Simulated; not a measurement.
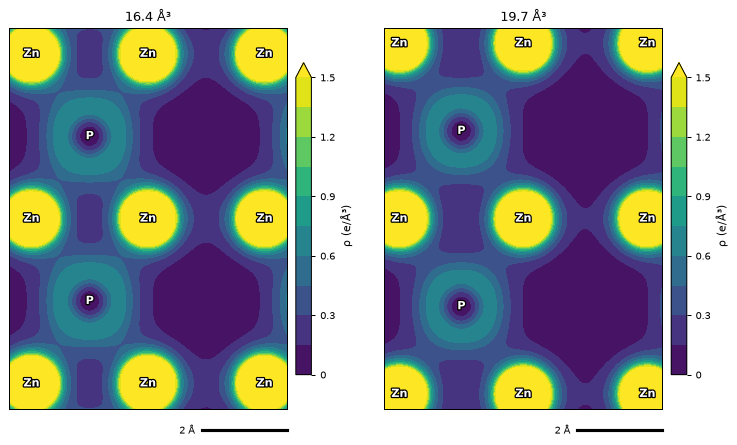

Zn3P2. The valence pseudo-density of cells scaled evenly to different volumes (given per atom above each panel), on the (011̄) plane of each (indices in the axes of the cell below), at one length scale and on one colour scale.

Computed with an electronic-structure code, DFT PBE, scalar-relativistic, plane waves, PAW.

In a PAW calculation such maps are meaningful between the atoms, not at the nuclei.

The largest cell:

```yaml
crystal:
  lattice:
    - [5.82138, 0.00000, 0.00000]
    - [0.00000, 5.82138, 0.00000]
    - [0.00000, 0.00000, 5.82138]
  atoms:
    - { symbol: Zn, position: [0.00000, 0.50000, 0.50000] }
    - { symbol: Zn, position: [0.00000, 0.50000, 0.00000] }
    - { symbol: Zn, position: [0.50000, 0.00000, 0.50000] }
    - { symbol: Zn, position: [0.00000, 0.00000, 0.50000] }
    - { symbol: Zn, position: [0.50000, 0.00000, 0.00000] }
    - { symbol: Zn, position: [0.50000, 0.50000, 0.00000] }
    - { symbol: P, position: [0.25000, 0.25000, 0.25000] }
    - { symbol: P, position: [0.25000, 0.75000, 0.75000] }
    - { symbol: P, position: [0.75000, 0.75000, 0.25000] }
    - { symbol: P, position: [0.75000, 0.25000, 0.75000] }
```

| volume (Å³/atom) | Zn–P contact in the plane (Å) | ρ at its midpoint (e/Å³) | pressure (GPa) | 
| --- | --- | --- | --- |
| 16.38 | 2.369 | 0.458 | 12.2 | 
| 18.33 | 2.460 | ? | ? | 
| 19.73 | 2.521 | 0.359 | −3.6 | 

Estimate the missing row, and compare with the calculation.

Over the known rows ln ρ falls by 1.60 per Å of Zn–P distance (the line through the two), which gives 0.396 e/Å³ at 2.460 Å; the calculation gives 0.396 e/Å³. For the pressure, a straight line in volume between the neighbouring rows gives 3.0 GPa; the calculation gives 1.1, lower because pressure rises ever faster on compression.

Time and hardware: 3 timed runs behind this (PBE single point; inputs of 10 atoms) took 8.1 to 9.9 s of wall time each, on 2 threads of Arm Neoverse V2. Launch command: `dft run input.yaml --threads 2 --pin off --max-ram 5120MiB --backend cpu --events-out ev --progress --plain --runs-dir out`. The hosts were shared, and the program was a development build.
